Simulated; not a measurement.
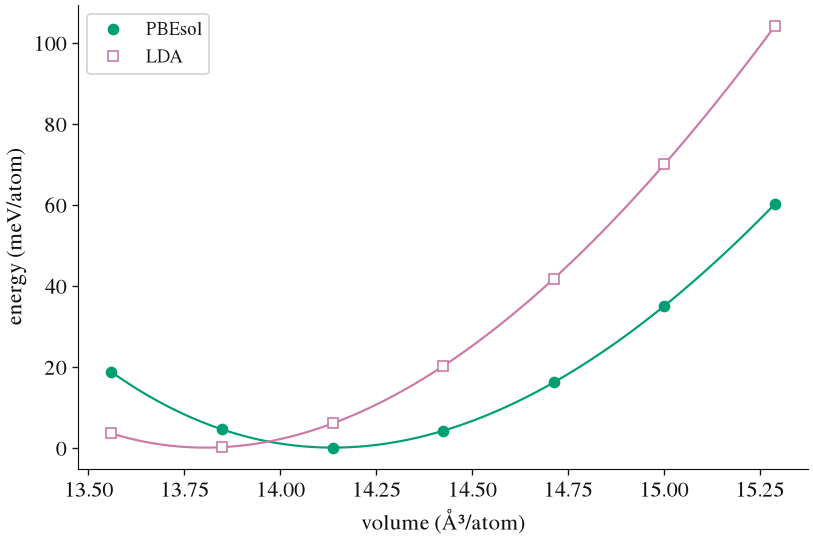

The figure shows the energy against volume, with one curve for each functional, for TiRu (space group Pm-3m).

Calculation: all-electron LAPW DFT, no spin polarisation; energies at scaled volumes of the given cell, shape and fractions fixed, counted from the fit's minimum, third-order Birch-Murnaghan fit. All runs: no spin polarisation.

- k mesh: 9×9×9
- occupations: Fermi–Dirac
- smearing width: 0.05 eV
- potentials: all electron LAPW, scalar relativistic

The numbers behind the figure:

PBEsol:
| volume (Å³/atom) | energy (meV/atom) |
| --- | --- |
| 13.56 | 18.71 |
| 13.85 | 4.52 |
| 14.14 | 0.00 |
| 14.42 | 4.16 |
| 14.71 | 16.11 |
| 15.00 | 35.03 |
| 15.29 | 60.20 |

LDA:
| volume (Å³/atom) | energy (meV/atom) |
| --- | --- |
| 13.56 | 4 |
| 13.85 | 0 |
| 14.14 | 6 |
| 14.42 | 20 |
| 14.71 | 42 |
| 15.00 | 70 |
| 15.29 | 104 |

Wall time of the runs with 2 atoms in the input: LDA equation of state, 69 s; PBEsol equation of state, 75 s. They ran on one thread of Arm Neoverse V1. This isn't a like-for-like benchmark. The hosts were shared, so the times are rough. The program was a development build.
